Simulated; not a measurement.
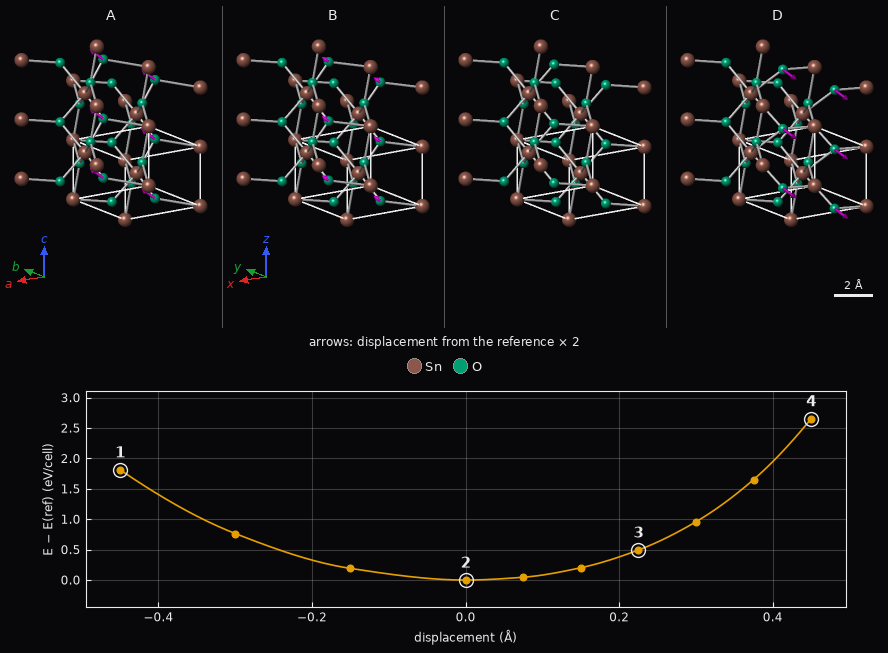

A scan of solid SnO2 (Pnnm): an O atom (one in each cell of 6 atoms) is moved along Cartesian [1 1 1], all else fixed. The frames are shuffled; the numbered points of the plot belong to them. A ball-and-stick model of the cell of the calculation, repeated 1 × 2 × 2 with one cell outlined, seen from a free direction. Purple arrows: displacements from the reference.

The calculation used DFT r2SCAN, scalar-relativistic, plane waves, PAW. Set-up: plane-wave cutoff 500 eV; k-point mesh 6 × 6 × 8; occupations gaussian; smearing width 0.05 eV; no spin polarisation. Energies (free energies at the smearing named) are counted from the cell as listed in its source, which wasn't relaxed.

### Match the frames to the points.

Point 1 is frame D (the displacement −0.45 Å, 1.81 eV/cell); 2 is frame C (the displacement 0.00 Å, 0.00 eV/cell); 3 is frame B (the displacement 0.225 Å, 0.49 eV/cell); 4 is frame A (the displacement 0.45 Å, 2.65 eV/cell). The lowest computed point lies at the displacement 0.00 Å (0.00 eV/cell). The end points stand at 1.81 eV/cell (−0.45 Å) and 2.65 eV/cell (0.45 Å). A fit over the points gives a curvature at zero of about 18 eV/Å². The well is lopsided: at ±0.450 Å the energy is 1.5 times higher on the positive side. At the highest point the shortest interatomic distance is 1.66 Å, against 2.09 Å in the reference. The distortion takes the space group from Pnnm to P1.

Run times: 10 of the runs behind this (r2SCAN single point; inputs of 6 atoms) took 11 to 22 s of wall time each (median 16 s), on 2 threads of Arm Neoverse V2 or Intel Xeon 6975P-C (Granite Rapids). Launch command: `dft run input.yaml --threads 2 --pin off --max-ram 5120MiB --backend cpu --events-out ev --progress --plain --runs-dir out`. The hosts were shared, and the program was a development build.
